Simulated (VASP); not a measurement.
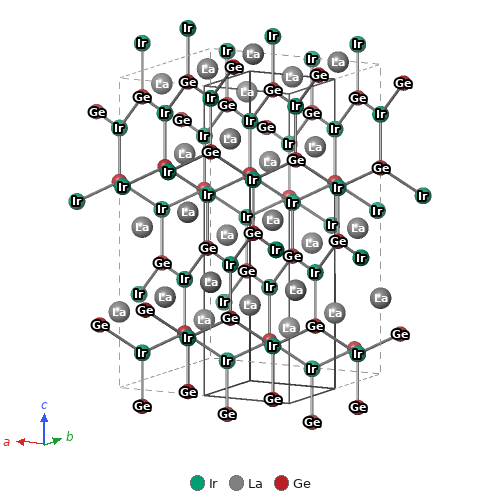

The compound is LaGeIr (space group I4_1md, No. 109), taken as the end point of a relaxation with VASP Kohn-Sham DFT of a periodic cell, PBE, VASP PAW PBE potentials, minimal in VASP 6.6.1.

Bonds are taken as Ge–Ir below 2.8 Å; La is left out of the net, as the electropositive filling of the structure; no other contact counts. Atoms with one bond or none are removed and atoms with two bonds are replaced by edges, until no such atom is left.

What kind of net remains, and which atoms are its nodes?

A uninodal 3-connected, three-periodic net: Ir and Ge are 3-connected nodes.

Name the underlying net.

It is the ths net, known from the silicon net of alpha-ThSi2.

Is the net interpenetrated?

It is a single net, without interpenetration.

Give the point symbol of each node (shortest cycle at each angle).

Ir and Ge: 10^3.

How many nodes does the smallest cycle have?

Ten.

Cost: the PBE cell relaxation behind this (6 atoms in its input) took 37 min on one MPI rank of Intel Xeon Platinum 8488C (Sapphire Rapids). Command: `mpirun -np 1 vasp_std > vasp.out`. The host was shared with other jobs.
